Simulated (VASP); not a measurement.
```yaml
crystal:
  lattice:
    - [-2.62500, 0.00000, -2.62500]
    - [-2.62500, 0.00000, 2.62500]
    - [0.00000, 5.25000, 0.00000]
  atoms:
    - { symbol: Zr, position: [0.50000, 0.50000, 0.46190] }
    - { symbol: Zr, position: [0.00000, 0.00000, 0.96190] }
    - { symbol: S, position: [0.50000, 0.50000, 0.00000] }
    - { symbol: S, position: [0.00000, 0.00000, 0.50000] }
```

Space group I4mm; not relaxed (largest force 1.3 eV/Å).

The calculation used VASP 6.6.1, Kohn-Sham DFT of a periodic cell, PBE, VASP PAW PBE potentials, recommended.

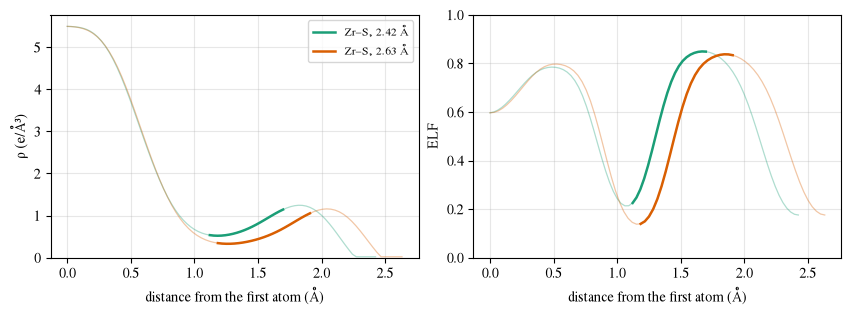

ZrS. Valence pseudo-density and ELF along straight lines between neighbouring atoms. Thin, pale parts lie inside the atomic spheres.

The density is the valence pseudo-density of a PAW calculation; it isn't the true density close to the nuclei.

Question: What can be read from the curves?

Answer: Zr–S (2.42 Å): ρ is about 0.52 e/Å³ halfway; the ELF peaks at about 0.85 in the valence shell of S, 0.8 Å from its nucleus, and is about 0.35 at the midpoint.
Zr–S (2.63 Å): the density is about 0.33 e/Å³ at the midpoint; the ELF peaks at about 0.85 in the valence shell of S, 0.8 Å from its nucleus, and is about 0.25 at the midpoint (no shared electron pair shows on this line).

Run time: the PBE single point behind this (2 atoms in its input) took 18 s (wall time) on one MPI rank of AMD EPYC 9R45 (Zen 5). Launch command: `mpirun -np 1 vasp_std > vasp.out`. The host was shared with other jobs.
